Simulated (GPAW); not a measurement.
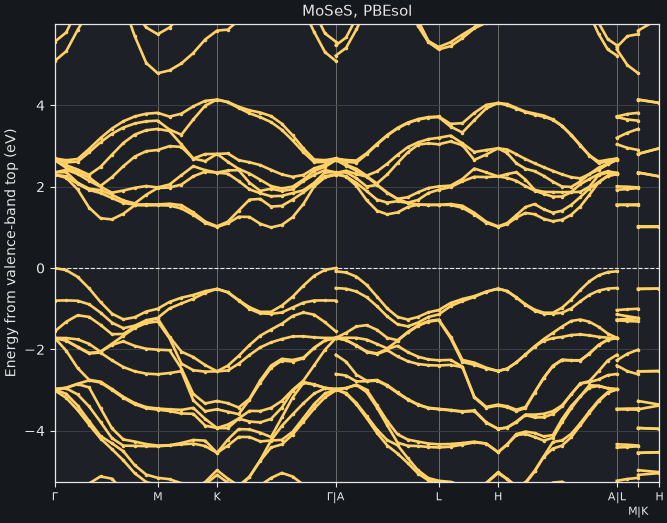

Band structure of MoSeS, space group P-3m1, 6 atoms in the cell (a = 3.253 Å, c = 13.617 Å (hexagonal axes)). Level of theory: PBEsol, PAW data sets generated in the run's folder for this functional, no spin polarisation, no spin-orbit coupling, 6×6×2 k mesh, 600 eV cutoff; code GPAW. Energies are counted from the top of the valence band.

The bands leave a gap. The gap along this path is 1.00 eV and indirect, from the valence-band top at Γ to the conduction-band bottom between K and Γ; the smallest direct gap is 1.52 eV, at H. At K the lowest conduction band lies only 0.01 eV higher. The top valence level at Γ is a single band, not degenerate (spin aside). The top valence band spans 1.3 eV and the lowest conduction band 1.3 eV. The direct gaps are 1.52 eV at K, 2.29 eV at Γ and 1.52 eV at H.

Spin-orbit coupling is left out, which matters for Mo and Se. LDA, GGA and most meta-GGA functionals understate gaps. The cell is at −3 GPa in this functional. The cell comes from a database of computed structures, and whether it is the stable form of this composition wasn't checked.

Time and hardware: the PBEsol band structure behind this (6 atoms in its input) took 3.8 min (wall time) on one thread of Arm Neoverse V2. The host was shared with other jobs.
